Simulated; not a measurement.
The coordinates of a crystal:

```yaml
crystal:
  lattice:
    - [3.14929, 0.00000, 0.00000]
    - [-1.57464, 2.72736, 0.00000]
    - [0.24188, 0.00000, 12.09389]
  atoms:
    - { symbol: Mo, position: [0.66377, 0.33483, 0.24990] }
    - { symbol: Mo, position: [0.32895, 0.66377, 0.75010] }
    - { symbol: S, position: [0.32111, 0.66828, 0.37937] }
    - { symbol: S, position: [0.65283, 0.33033, 0.87957] }
    - { symbol: S, position: [0.33989, 0.66828, 0.12043] }
    - { symbol: S, position: [0.67161, 0.33032, 0.62063] }
```

Question: What would you see if this were drawn?

Answer: The material is MoS2. Strictly the space group is C2/c (No. 15, within 0.01 Å). It is a distorted form of a primitive hexagonal structure, space group P6_3/mmc (No. 194) within 0.25 Å: 2H molybdenite (MoS₂) type. Atoms per cell: 6 (2 Mo, 4 S). The polyhedra are MoS6 trigonal prisms; they share edges. Mo is linked to six S in a trigonal prismatic arrangement at 2.40 Å. S bonds to three Mo in a trigonal pyramidal arrangement at 2.40 Å. Some metal-metal contacts may not be counted. The contacts within bonding distance build MoS2 layers parallel to (001).

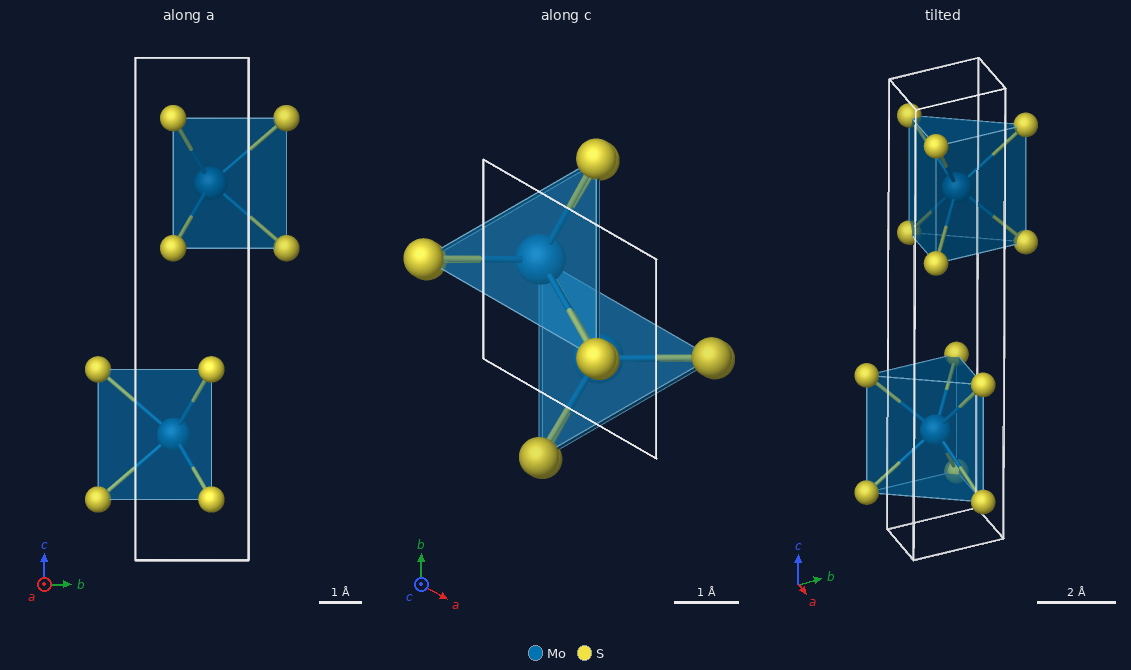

Figure: polyhedral view along the a axis, along the c axis and slightly off an axis. The frame is the unit cell; atoms at its boundary are shown with their periodic copies. Some neighbours outside the box are added.

Starting structure: a structure listed in the Materials Project. Later steps of the study changed the cell or its atoms. The atoms were relaxed in a fixed cell with the program, DFT PBE+D3(BJ), scalar-relativistic, plane waves, PAW.

Run time: a run of the PBE+D3(BJ) relaxation behind this (6 atoms in its input) took 99 s (wall time) on one thread of Intel Xeon Platinum 8488C (Sapphire Rapids), with a peak memory of 0.94 GiB. Command: `dft run input.yaml --threads 1 --pin off --max-ram 2560MiB --backend cpu --events-out ev --progress --plain --runs-dir out`. The host was shared, so the time is rough. The program was a development build.
